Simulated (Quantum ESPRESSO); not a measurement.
**Band-structure run of Bi (part 4 of 4)**

Continued. System: Bi (P2/m, 2 atoms in the cell). Method: Kohn-Sham DFT of a periodic cell, PBEsol, spin-orbit coupling, PseudoDojo 0.4 FR PBEsol standard, no spin polarisation (Quantum ESPRESSO 7.5); cutoff 897.98 eV, 8×8×4 k-mesh, fermi-dirac of 0.05 eV. The structure derives from a Materials Project entry.

Geometry of the input (Å; fractional positions):
```
3.2384  0.0000  0.0000
0.0000  3.2216  0.0000
-0.0805  0.0000  6.4439
Bi 0.5442  0.0000  0.7496
Bi 0.4558  0.0000  0.2504
```

### What the program printed, continued
```
   -13.8398 -13.8398 -13.8388 -13.8388 -13.8152 -13.8152 -13.8147 -13.8147
   -10.8735 -10.8735 -10.8729 -10.8729 -10.8434 -10.8434 -10.8405 -10.8405
   -10.7885 -10.7885 -10.7853 -10.7853   0.2388   0.2388   0.2814   0.2814
     7.3847   7.3847   7.4408   7.4408  10.3969  10.3969  10.4374  10.4374
    11.5280  11.5280  11.5747  11.5747  16.8834  16.8834  16.9713  16.9713
    17.9413  17.9413  18.0329  18.0329

          k = 0.4902 0.3285-0.1581 (  4109 PWs)   bands (ev):

   -13.8558 -13.8558 -13.8313 -13.8313 -13.8148 -13.8148 -13.8091 -13.8091
   -10.9069 -10.9069 -10.8831 -10.8831 -10.8362 -10.8362 -10.8262 -10.8262
   -10.7924 -10.7924 -10.7557 -10.7557  -0.2963  -0.2963   1.0221   1.0221
     6.9409   6.9409   7.6152   7.6152   9.1000   9.1000  10.2483  10.2483
    11.8144  11.8144  13.8308  13.8308  15.5838  15.5838  16.8740  16.8740
    18.2333  18.2333  18.7382  18.7382

          k = 0.4902 0.4928 0.0061 (  4111 PWs)   bands (ev):

   -13.8584 -13.8584 -13.8151 -13.8151 -13.8087 -13.8087 -13.8038 -13.8038
   -10.9244 -10.9244 -10.9050 -10.9050 -10.8595 -10.8595 -10.7606 -10.7606
   -10.7432 -10.7432 -10.7363 -10.7363   0.2934   0.2934   2.2171   2.2171
     7.0044   7.0044   7.4747   7.4747   8.3265   8.3265   9.5983   9.5983
    10.3261  10.3261  14.6031  14.6031  14.9876  14.9876  15.8580  15.8580
    17.1385  17.1385  17.2917  17.2917

          k = 0.4902 0.4928 0.1704 (  4111 PWs)   bands (ev):

   -13.8500 -13.8500 -13.8155 -13.8155 -13.8128 -13.8128 -13.8050 -13.8050
   -10.9165 -10.9165 -10.8795 -10.8795 -10.8677 -10.8677 -10.7665 -10.7665
   -10.7586 -10.7586 -10.7442 -10.7442   0.4915   0.4915   1.7740   1.7740
     7.1546   7.1546   7.7941   7.7941   8.5405   8.5405   9.8857   9.8857
     9.9817   9.9817  14.3168  14.3168  14.9542  14.9542  15.7906  15.7906
    16.9002  16.9002  16.9792  16.9792

          k = 0.4902 0.4928-0.3224 (  4118 PWs)   bands (ev):

   -13.8321 -13.8321 -13.8308 -13.8308 -13.8092 -13.8092 -13.8087 -13.8087
   -10.8928 -10.8928 -10.8902 -10.8902 -10.8253 -10.8253 -10.8200 -10.8200
   -10.7550 -10.7550 -10.7538 -10.7538   1.0114   1.0114   1.0544   1.0544
     7.5616   7.5616   7.5999   7.5999   9.0793   9.0793   9.1197   9.1197
    11.8049  11.8049  11.9184  11.9184  15.3345  15.3345  15.3972  15.3972
    18.1238  18.1238  18.3097  18.3097

          k = 0.4902 0.4928-0.1581 (  4126 PWs)   bands (ev):

   -13.8501 -13.8501 -13.8155 -13.8155 -13.8128 -13.8128 -13.8051 -13.8051
   -10.9164 -10.9164 -10.8795 -10.8795 -10.8678 -10.8678 -10.7663 -10.7663
   -10.7587 -10.7587 -10.7444 -10.7444   0.4777   0.4777   1.7989   1.7989
     7.1624   7.1624   7.7674   7.7674   8.5466   8.5466   9.8734   9.8734
     9.9352   9.9352  14.4097  14.4097  15.0146  15.0146  15.7742  15.7742
    16.8214  16.8214  17.0229  17.0229

          k = 0.4902-0.6570 0.0061 (  4114 PWs)   bands (ev):

   -13.8575 -13.8575 -13.8127 -13.8127 -13.8071 -13.8071 -13.7991 -13.7991
   -10.9363 -10.9363 -10.9026 -10.9026 -10.8683 -10.8683 -10.7491 -10.7491
   -10.7222 -10.7222 -10.7197 -10.7197   0.7394   0.7394   2.6786   2.6786
     6.3991   6.3991   7.3673   7.3673   8.3693   8.3693   9.3254   9.3254
    10.4209  10.4209  13.8450  13.8450  14.7821  14.7821  15.8534  15.8534
    16.5031  16.5031  17.7006  17.7007

          k = 0.4902-0.6570 0.1704 (  4112 PWs)   bands (ev):

   -13.8493 -13.8493 -13.8160 -13.8160 -13.8080 -13.8080 -13.8005 -13.8005
   -10.9278 -10.9278 -10.8846 -10.8846 -10.8702 -10.8702 -10.7635 -10.7635
   -10.7325 -10.7325 -10.7239 -10.7239   0.9368   0.9368   2.2264   2.2264
     6.5801   6.5801   7.4252   7.4252   8.5286   8.5286   9.6148   9.6148
    10.4096  10.4096  13.9665  13.9665  14.9170  14.9170  15.2032  15.2032
    16.1955  16.1955  17.4010  17.4010

          k = 0.4902-0.6570-0.3224 (  4124 PWs)   bands (ev):

   -13.8318 -13.8318 -13.8306 -13.8306 -13.8045 -13.8045 -13.8042 -13.8042
   -10.9046 -10.9046 -10.9022 -10.9022 -10.8205 -10.8205 -10.8154 -10.8154
   -10.7322 -10.7322 -10.7318 -10.7318   1.4568   1.4568   1.5003   1.5003
     7.0234   7.0234   7.0489   7.0489   9.0441   9.0441   9.0908   9.0908
    12.2208  12.2208  12.3343  12.3343  14.5254  14.5254  14.5922  14.5922
    17.6435  17.6435  17.7859  17.7859

          k = 0.4902-0.6570-0.1581 (  4120 PWs)   bands (ev):

   -13.8493 -13.8493 -13.8160 -13.8160 -13.8080 -13.8080 -13.8005 -13.8005
   -10.9277 -10.9277 -10.8844 -10.8844 -10.8705 -10.8705 -10.7635 -10.7635
   -10.7324 -10.7324 -10.7240 -10.7240   0.9231   0.9231   2.2517   2.2517
     6.5728   6.5728   7.4221   7.4221   8.5503   8.5503   9.5881   9.5881
    10.3556  10.3556  14.0011  14.0011  15.0034  15.0034  15.1841  15.1841
    16.0523  16.0523  17.5261  17.5261

          k =-0.6536 0.0000-0.0082 (  4120 PWs)   bands (ev):

   -13.8845 -13.8845 -13.8582 -13.8582 -13.8136 -13.8136 -13.7952 -13.7952
   -10.9677 -10.9677 -10.9032 -10.9032 -10.8743 -10.8743 -10.8141 -10.8141
   -10.7852 -10.7852 -10.7051 -10.7051  -0.8003  -0.8003   1.0966   1.0966
     5.1781   5.1781   6.3797   6.3797   7.7800   7.7800  12.6432  12.6432
    14.4891  14.4891  16.7151  16.7151  17.3331  17.3331  20.4014  20.4015
    20.5242  20.5242  20.9546  20.9546

          k =-0.6536 0.0000 0.1561 (  4113 PWs)   bands (ev):

   -13.8781 -13.8781 -13.8597 -13.8597 -13.8122 -13.8122 -13.7989 -13.7989
   -10.9552 -10.9552 -10.9085 -10.9085 -10.8645 -10.8645 -10.8125 -10.8125
   -10.7894 -10.7894 -10.7228 -10.7228  -0.6097  -0.6097   0.6783   0.6783
     5.3285   5.3285   6.3960   6.3960   8.3594   8.3594  12.6936  12.6936
    14.1414  14.1414  15.9990  15.9990  17.0114  17.0114  18.3906  18.3906
    20.8783  20.8783  21.0119  21.0119

          k =-0.6536 0.0000-0.3366 (  4128 PWs)   bands (ev):

   -13.8667 -13.8667 -13.8660 -13.8660 -13.8071 -13.8071 -13.8067 -13.8067
   -10.9294 -10.9294 -10.9275 -10.9275 -10.8395 -10.8395 -10.8364 -10.8364
   -10.7635 -10.7635 -10.7600 -10.7600  -0.0850  -0.0850  -0.0440  -0.0440
     5.8207   5.8207   5.8452   5.8452  10.4064  10.4064  10.4929  10.4929
    15.6215  15.6215  15.6731  15.6731  16.4672  16.4672  16.5026  16.5026
    21.2744  21.2744  21.3000  21.3000

          k =-0.6536 0.1643-0.0082 (  4108 PWs)   bands (ev):

   -13.8773 -13.8773 -13.8493 -13.8493 -13.8124 -13.8124 -13.7970 -13.7970
   -10.9536 -10.9536 -10.8834 -10.8834 -10.8786 -10.8786 -10.8084 -10.8084
   -10.7943 -10.7943 -10.7098 -10.7098  -0.6060  -0.6060   1.2892   1.2892
     5.3790   5.3790   6.5592   6.5592   7.9976   7.9976  12.6729  12.6729
    13.3748  13.3748  15.4652  15.4652  16.2015  16.2015  18.4748  18.4748
    20.6304  20.6304  20.8838  20.8842

          k =-0.6536 0.1643 0.1561 (  4117 PWs)   bands (ev):

   -13.8704 -13.8704 -13.8507 -13.8507 -13.8117 -13.8117 -13.8006 -13.8006
   -10.9398 -10.9398 -10.8866 -10.8866 -10.8706 -10.8706 -10.8095 -10.8095
   -10.7975 -10.7975 -10.7276 -10.7276  -0.4156  -0.4156   0.8713   0.8713
     5.5285   5.5285   6.5824   6.5824   8.5696   8.5696  12.5939  12.5939
    13.8980  13.8980  14.7778  14.7778  15.1218  15.1218  18.2165  18.2165
    19.0725  19.0725  20.1404  20.1405

          k =-0.6536 0.1643-0.3366 (  4120 PWs)   bands (ev):

   -13.8581 -13.8581 -13.8573 -13.8573 -13.8080 -13.8080 -13.8075 -13.8075
   -10.9106 -10.9106 -10.9087 -10.9087 -10.8432 -10.8432 -10.8398 -10.8398
   -10.7683 -10.7683 -10.7645 -10.7645   0.1087   0.1087   0.1497   0.1497
     6.0169   6.0169   6.0423   6.0423  10.5831  10.5831  10.6680  10.6680
    14.3554  14.3554  14.3970  14.3970  15.9604  15.9604  16.0285  16.0285
    19.2738  19.2738  19.3183  19.3183

          k =-0.6536 0.3285-0.0082 (  4128 PWs)   bands (ev):

   -13.8644 -13.8644 -13.8301 -13.8301 -13.8073 -13.8073 -13.8014 -13.8014
   -10.9244 -10.9244 -10.9081 -10.9081 -10.8356 -10.8356 -10.8159 -10.8159
   -10.7673 -10.7673 -10.7177 -10.7177  -0.0468  -0.0468   1.8480   1.8480
     5.9147   5.9147   7.0138   7.0138   8.5945   8.5945  10.4373  10.4373
    12.5641  12.5641  13.5340  13.5340  15.7608  15.7608  16.7134  16.7134
    18.2256  18.2256  18.5480  18.5480

          k =-0.6536 0.3285 0.1561 (  4119 PWs)   bands (ev):

   -13.8565 -13.8565 -13.8314 -13.8314 -13.8082 -13.8082 -13.8044 -13.8044
   -10.9111 -10.9111 -10.8939 -10.8939 -10.8399 -10.8399 -10.8223 -10.8223
   -10.7711 -10.7711 -10.7344 -10.7344   0.1432   0.1432   1.4291   1.4291
     6.0609   6.0609   7.0604   7.0604   9.1341   9.1341  10.6101  10.6101
    12.1978  12.1978  13.8698  13.8698  15.0781  15.0781  16.0411  16.0411
    17.6608  17.6608  19.0817  19.0817

          k =-0.6536 0.3285-0.3366 (  4114 PWs)   bands (ev):

   -13.8411 -13.8411 -13.8401 -13.8401 -13.8086 -13.8086 -13.8082 -13.8082
   -10.8848 -10.8848 -10.8839 -10.8839 -10.8421 -10.8421 -10.8394 -10.8394
   -10.7645 -10.7645 -10.7618 -10.7618   0.6664   0.6664   0.7076   0.7076
     6.5339   6.5339   6.5626   6.5626  10.6767  10.6767  10.7129  10.7129
    12.0189  12.0189  12.0462  12.0462  16.0609  16.0609  16.1011  16.1011
    17.1790  17.1790  17.2263  17.2263

          k =-0.6536 0.4928-0.0082 (  4116 PWs)   bands (ev):

   -13.8576 -13.8576 -13.8141 -13.8141 -13.8059 -13.8059 -13.7992 -13.7992
   -10.9356 -10.9356 -10.9029 -10.9029 -10.8678 -10.8678 -10.7484 -10.7484
   -10.7230 -10.7230 -10.7220 -10.7220   0.7300   0.7300   2.6401   2.6401
     6.4573   6.4573   7.4011   7.4011   8.3295   8.3295   9.3536   9.3536
    10.3716  10.3716  13.8767  13.8767  14.4800  14.4800  16.3767  16.3767
    16.6407  16.6407  17.2124  17.2124

          k =-0.6536 0.4928 0.1561 (  4117 PWs)   bands (ev):

   -13.8494 -13.8494 -13.8169 -13.8169 -13.8072 -13.8072 -13.8006 -13.8006
   -10.9269 -10.9269 -10.8838 -10.8838 -10.8709 -10.8709 -10.7636 -10.7636
   -10.7347 -10.7347 -10.7241 -10.7241   0.9194   0.9194   2.2123   2.2123
     6.5987   6.5987   7.4615   7.4615   8.5303   8.5303   9.5957   9.5957
    10.3651  10.3651  14.0058  14.0058  14.6416  14.6416  15.4465  15.4465
    16.3144  16.3144  17.3203  17.3203

          k =-0.6536 0.4928-0.3366 (  4114 PWs)   bands (ev):

   -13.8321 -13.8321 -13.8308 -13.8308 -13.8045 -13.8045 -13.8041 -13.8041
   -10.9037 -10.9037 -10.9010 -10.9010 -10.8217 -10.8217 -10.8164 -10.8164
   -10.7332 -10.7332 -10.7322 -10.7322   1.4425   1.4425   1.4843   1.4843
     7.0306   7.0306   7.0638   7.0638   9.0549   9.0549   9.0938   9.0938
    12.2179  12.2179  12.3082  12.3082  14.5646  14.5646  14.5937  14.5937
    17.6138  17.6138  17.7133  17.7133

          k =-0.6536-0.6570-0.0082 (  4092 PWs)   bands (ev):

   -13.8562 -13.8562 -13.8090 -13.8090 -13.8071 -13.8071 -13.7953 -13.7953
   -10.9476 -10.9476 -10.8971 -10.8971 -10.8799 -10.8799 -10.7238 -10.7238
   -10.7184 -10.7184 -10.7015 -10.7015   1.1807   1.1807   3.1134   3.1134
     6.3919   6.3919   7.3603   7.3603   7.7998   7.7998   9.6623   9.6623
     9.7752   9.7752  13.0922  13.0922  15.2910  15.2910  15.6549  15.6549
    15.8786  15.8786  16.7400  16.7400

          k =-0.6536-0.6570 0.1561 (  4098 PWs)   bands (ev):

   -13.8481 -13.8481 -13.8147 -13.8147 -13.8054 -13.8054 -13.7969 -13.7969
   -10.9384 -10.9384 -10.8894 -10.8894 -10.8720 -10.8720 -10.7513 -10.7513
   -10.7173 -10.7173 -10.7042 -10.7042   1.3697   1.3697   2.6739   2.6739
     6.5456   6.5456   7.3581   7.3581   8.0003   8.0003   9.2952   9.2952
    10.4829  10.4829  13.2544  13.2544  14.7384  14.7384  15.1585  15.1585
    16.5208  16.5208  16.9302  16.9302

          k =-0.6536-0.6570-0.3366 (  4104 PWs)   bands (ev):

   -13.8309 -13.8309 -13.8296 -13.8296 -13.8011 -13.8011 -13.8008 -13.8008
   -10.9150 -10.9150 -10.9123 -10.9123 -10.8155 -10.8155 -10.8100 -10.8100
   -10.7122 -10.7122 -10.7118 -10.7118   1.8940   1.8940   1.9364   1.9364
     6.9646   6.9646   6.9876   6.9876   8.5398   8.5398   8.5718   8.5718
    12.6042  12.6042  12.7005  12.7005  13.7876  13.7876  13.8166  13.8166
    18.2630  18.2630  18.2772  18.2772

     the Fermi energy is    10.3195 ev

!    total energy              =    -327.09910370 Ry
     estimated scf accuracy    <          2.4E-10 Ry
     smearing contrib. (-TS)   =      -0.00162708 Ry
     internal energy E=F+TS    =    -327.09747662 Ry

     The total energy is F=E-TS. E is the sum of the following terms:
     one-electron contribution =    -100.17605117 Ry
     hartree contribution      =      67.93594706 Ry
     xc contribution           =     -85.41111503 Ry
     ewald contribution        =    -209.44625749 Ry

     convergence has been achieved in   7 iterations

     Forces acting on atoms (cartesian axes, Ry/au):

     atom    1 type  1   force =     0.00026128    0.00000000    0.00026662
     atom    2 type  1   force =    -0.00026128    0.00000000   -0.00026662

     Total force =     0.000528     Total SCF correction =     0.000045

     Computing stress (Cartesian axis) and pressure

          total   stress  (Ry/bohr**3)                   (kbar)     P=        7.64
   0.00003663   0.00000000  -0.00000763            5.39        0.00       -1.12
   0.00000000   0.00006706   0.00000000            0.00        9.86        0.00
  -0.00000763   0.00000000   0.00005216           -1.12        0.00        7.67

=------------------------------------------------------------------------------=
   JOB DONE.
=------------------------------------------------------------------------------=
```

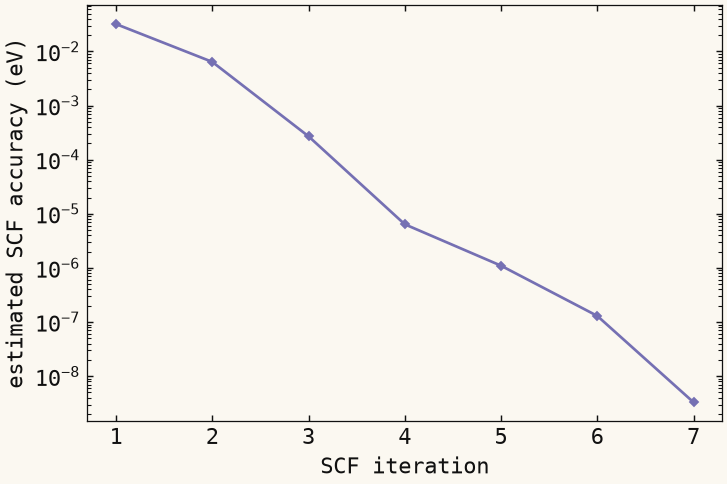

Fig. 1: Convergence of the self-consistent field: estimated SCF accuracy against the iteration. The field takes 7 iterations in all.

### Summary

```tsv
quantity	value
outcome	converged
space group (tolerance 0.01 Å)	P2/m (10)
electrons treated	30
free energy	−4450.4100 eV
Fermi energy	10.320 eV
gap on the k-point mesh	none (metallic)
pressure	0.76 GPa
largest force (length of the vector)	0.010 eV/Å
hardware	2 threads of Intel Xeon @ 2.50GHz (Skylake/Cascade Lake), 192 GiB of memory available, shared host
wall time	6.1 min (CPU time 12 min)
peak memory	0.74 GiB
```
